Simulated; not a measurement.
# BP: geometry relaxation (part 7 of 7)

Continued. System: BP (14 atoms in the cell). Method: DFT PBE, scalar-relativistic, plane waves, PAW, spin-polarised; cutoff 420 eV, 1×1×1 k-mesh, Gaussian smearing of 0.05 eV, collinear spins. The structure derives from an entry of the Crystallography Open Database. The run did not end well. It belongs to a series of runs on one base structure; here: cluster of 14 atoms cut as a sphere about cell point 3/8, atoms shaken.

Geometry of the input (Å; fractional positions):
```
14.2000  0.0000  0.0000
0.0000  14.5000  0.0000
0.0000  0.0000  14.8000
B  0.3893  0.3708  0.3734
P  0.4555  0.4481  0.3122
P  0.4691  0.4651  0.6130
B  0.3780  0.5457  0.5284
B  0.7097  0.5318  0.5245
P  0.4572  0.3037  0.4569
P  0.4641  0.6206  0.4583
B  0.5509  0.3808  0.5310
B  0.5461  0.6973  0.5419
P  0.3108  0.4598  0.4650
P  0.6262  0.4588  0.4631
B  0.5444  0.5285  0.3933
B  0.5375  0.5348  0.6930
P  0.6138  0.6289  0.6174
```

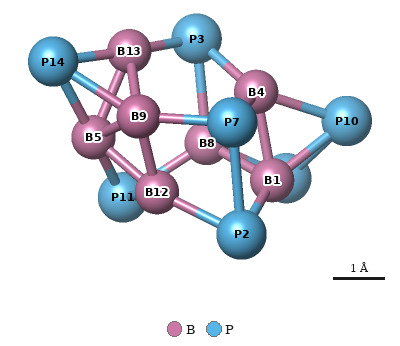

Fig. 1: The geometry at step 38 of the log (ball-and-stick view of the molecule without its box, seen at a tilt; atoms are numbered from 1 in the order of the input).

Trajectory as extended XYZ, continued:
```
14
Lattice="14.2000 0.0000 0.0000 0.0000 14.5000 0.0000 0.0000 0.0000 14.8000" Properties=species:S:1:pos:R:3:forces:R:3 step=36 energy=-6374.44085
B     6.0975    6.3941    6.1627   -0.0259   0.0239   0.0440
P     6.8690    7.6284    4.8817    0.0104  -0.0187  -0.0845
P     6.5792    6.7475    9.4156   -0.0246  -0.0224  -0.0413
B     5.7271    7.1517    7.7505    0.0698   0.0363   0.0047
B     9.0349    7.8149    7.8333   -0.0043  -0.0053   0.0093
P     6.0688    4.5045    6.8001   -0.0426  -0.0324   0.0052
P     6.2005    8.7719    6.7268   -0.0194   0.0326   0.0640
B     7.1580    5.8949    7.6027   -0.0110   0.0052  -0.0168
B     7.9050    8.9615    7.4892   -0.0013   0.0145  -0.0019
P     4.3705    5.9110    6.9448   -0.0018  -0.0459  -0.0145
P     9.0514    6.0791    7.0746    0.0221   0.0053  -0.0066
B     8.1838    7.7013    6.3250    0.0144  -0.0449   0.0067
B     7.7643    8.1844    9.1278    0.0456   0.0390   0.0152
P     9.1349    9.3873    9.0421   -0.0314   0.0130   0.0166
14
Lattice="14.2000 0.0000 0.0000 0.0000 14.5000 0.0000 0.0000 0.0000 14.8000" Properties=species:S:1:pos:R:3:forces:R:3 step=37 energy=-6374.44302
B     6.0983    6.3986    6.1739   -0.0054   0.0217  -0.0365
P     6.8701    7.6234    4.8812    0.0014   0.0100   0.0221
P     6.5874    6.7350    9.4066   -0.0178  -0.0174   0.0024
B     5.7427    7.1568    7.7465    0.0046   0.0307   0.0200
B     9.0321    7.8154    7.8408   -0.0394   0.0014  -0.0427
P     6.0468    4.4952    6.8042    0.0348   0.0019   0.0091
P     6.1978    8.7866    6.7257   -0.0277   0.0005  -0.0186
B     7.1565    5.8908    7.5847    0.0123   0.0010   0.0172
B     7.9041    8.9634    7.4871    0.0229  -0.0538  -0.0374
P     4.3689    5.9069    6.9521    0.0046   0.0180   0.0046
P     9.0604    6.0789    7.0776   -0.0180   0.0223  -0.0063
B     8.1934    7.7000    6.3237    0.0157  -0.0366   0.0383
B     7.7619    8.1861    9.1282    0.0229  -0.0289   0.0074
P     9.1244    9.3955    9.0446   -0.0110   0.0292   0.0205
14
Lattice="14.2000 0.0000 0.0000 0.0000 14.5000 0.0000 0.0000 0.0000 14.8000" Properties=species:S:1:pos:R:3:forces:R:3 step=38 energy=-6374.44416
B     6.0973    6.4025    6.1715    0.0131   0.0157   0.0106
P     6.8712    7.6243    4.8789   -0.0070   0.0082   0.0359
P     6.5877    6.7285    9.4057   -0.0046   0.0136   0.0000
B     5.7481    7.1634    7.7481   -0.0137  -0.0099   0.0063
B     9.0279    7.8138    7.8393   -0.0055   0.0333   0.0005
P     6.0490    4.4988    6.8084    0.0169  -0.0075  -0.0162
P     6.1949    8.7898    6.7238   -0.0066   0.0177  -0.0318
B     7.1601    5.8929    7.5851   -0.0199  -0.0118  -0.0044
B     7.9031    8.9577    7.4834    0.0012   0.0042   0.0077
P     4.3726    5.9114    6.9558   -0.0195   0.0001   0.0006
P     9.0622    6.0779    7.0772    0.0149  -0.0209  -0.0043
B     8.1922    7.6923    6.3247    0.0121  -0.0341  -0.0097
B     7.7626    8.1809    9.1286    0.0305  -0.0179   0.0100
P     9.1159    9.3986    9.0464   -0.0118   0.0093  -0.0054
14
Lattice="14.2000 0.0000 0.0000 0.0000 14.5000 0.0000 0.0000 0.0000 14.8000" Properties=species:S:1:pos:R:3:forces:R:3 step=39 energy=-6374.43844 accepted=F
B     6.0990    6.4120    6.1825    0.0616   0.1278  -0.0975
P     6.8697    7.6299    4.8884    0.0190   0.0152   0.0396
P     6.5870    6.7227    9.4017   -0.0037  -0.0440   0.0560
B     5.7498    7.1752    7.7501    0.0157  -0.0455   0.0591
B     9.0329    7.8084    7.8393   -0.1171   0.1417  -0.0355
P     6.0553    4.5043    6.7954   -0.1019  -0.0210   0.0288
P     6.1804    8.8082    6.7304    0.0437  -0.0499  -0.1101
B     7.1632    5.8939    7.5822   -0.0585  -0.0300   0.0039
B     7.8963    8.9420    7.4783    0.0704  -0.0028   0.0582
P     4.3734    5.9167    6.9480    0.0193  -0.0942   0.0583
P     9.0718    6.0622    7.0864    0.0158   0.0193   0.0295
B     8.1922    7.6657    6.3377    0.0007  -0.0157  -0.1656
B     7.7786    8.1639    9.1337    0.0895   0.1593  -0.0044
P     9.0952    9.4274    9.0230   -0.0546  -0.1604   0.0798
14
Lattice="14.2000 0.0000 0.0000 0.0000 14.5000 0.0000 0.0000 0.0000 14.8000" Properties=species:S:1:pos:R:3:forces:R:3 step=40 energy=-6374.44525
B     6.0986    6.4095    6.1767    0.0126   0.0282   0.0008
P     6.8719    7.6264    4.8820   -0.0028   0.0073   0.0077
P     6.5888    6.7240    9.4055   -0.0018   0.0089  -0.0037
B     5.7511    7.1686    7.7503   -0.0045  -0.0222   0.0090
B     9.0275    7.8146    7.8379   -0.0179   0.0235  -0.0198
P     6.0481    4.4997    6.8032   -0.0112  -0.0005  -0.0049
P     6.1897    8.7980    6.7219    0.0048   0.0018  -0.0177
B     7.1593    5.8918    7.5826   -0.0087  -0.0083  -0.0028
B     7.9009    8.9520    7.4798   -0.0102   0.0092   0.0153
P     4.3733    5.9119    6.9566   -0.0059  -0.0121   0.0114
P     9.0664    6.0724    7.0817    0.0066   0.0038   0.0122
B     8.1947    7.6810    6.3258    0.0260  -0.0307  -0.0135
B     7.7693    8.1740    9.1309    0.0142   0.0009  -0.0023
P     9.1051    9.4088    9.0419   -0.0011  -0.0098   0.0082
```

Outcome:

```csv
quantity,value
outcome,not converged
hardware,"4 threads of Intel Xeon (Granite Rapids), 32 GiB of memory available, shared host"
wall time,7.8 min (CPU time 30 min)
peak memory,2.1 GiB
```

Diagnosis:

The run did not converge: “geometry relaxation did not converge after 40 steps: max|allowed force component| = 3.07e-2 eV/Å (threshold 3.0e-2). Raise `relax.max_steps` over both its present limit and 40, loosen `relax.f_tol`, or start from a geometry closer to equilibrium …” Its last values aren't those of a finished run. The program warns: the magnetisation did not meet its threshold; a screening estimate came out negative during mixing; starting moments were lost or changed.
